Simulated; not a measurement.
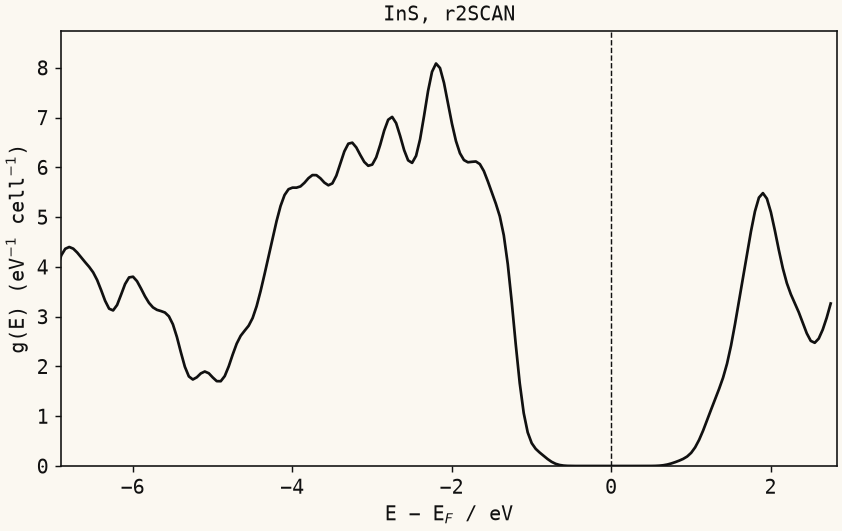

Density of states. Energies are counted from the Fermi level, put mid-gap where there is a gap. The curve is built from the levels of the k mesh with Gaussians 0.3 eV wide, which also blur the band edges.

Calculation on InS, space group Pnnm (No. 58), 8 atoms in the cell.

Computed with an electronic-structure code: DFT, r2SCAN, plane waves, PAW, no spin polarisation, 6×4×6 k mesh, 500 eV cutoff.

Metal or insulator, going by the density of states?

There is a gap; over the k points computed it is 1.79 eV (indirect; the smallest direct gap is 2.11 eV).

The r2SCAN single point behind this (8 atoms in its input) took 13 s on 4 threads of Intel Xeon Platinum 8488C (Sapphire Rapids), with a peak memory of 1.2 GiB. The host was shared, and the program was a development build.
